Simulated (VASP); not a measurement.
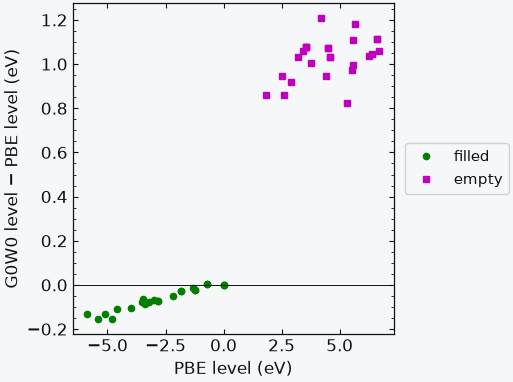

Change of each level from PBE to G0W0 against its PBE energy, both sets counted from their own valence top.

System: zincblende BeTe, space group F-43m, 2 atoms in the primitive cell; cubic a = 5.540 Å. Starting point: PBE, VASP PAW PBE potentials, release 64 (Te_GW, Be_GW), no spin polarisation, no spin-orbit coupling, 4×4×4 k mesh, 500 eV cutoff, Gaussian smearing of 0.01 eV (VASP 6.6.1). Many-body step: G0W0 with GW iterations 1, cutoff of the response function 200 eV, frequency points 50 and empty bands 273.

Question: What does G0W0 do to the gap?

Answer: Over the k points that were corrected, the smallest gap goes from 1.84 eV in PBE (Γ to X) to 2.70 eV in G0W0 (Γ to X), a change of +0.86 eV (+47 %).

Question: What are the quasiparticle weights at the band edges?

Answer: The quasiparticle weight (renormalisation factor) lies between 0.76 and 0.79 for the top filled and first empty levels.

Question: Is the correction a rigid shift of the empty levels?

Answer: Counted from the valence top, the lowest empty level moves by +1.08 eV at Γ, +1.03 eV at L and +0.86 eV at X; over the 8 points that were corrected the shifts run from +0.82 to +1.08 eV: a spread of 0.26 eV on a mean of 0.96 eV, so one scissor shift describes this level only roughly.

| k point | PBE direct gap (eV) | G0W0 direct gap (eV) |
| --- | --- | --- |
| Γ | 3.56 | 4.64 |
| L | 4.43 | 5.48 |
| X | 4.68 | 5.61 |

The k mesh is coarse (spacing up to 0.49 Å⁻¹), so the values aren't converged. Bands, screening cutoff and mesh are small and nothing is extrapolated, so the quasiparticle values aren't converged. Spin-orbit coupling is left out, which matters for Te.

The VASP run behind this (2 atoms in its input) needed 56 s of wall time on 4 MPI ranks of AMD EPYC 9R45 (Zen 5). The command was `mpirun -np 4 vasp_std > vasp.out`. The host was shared with other jobs.
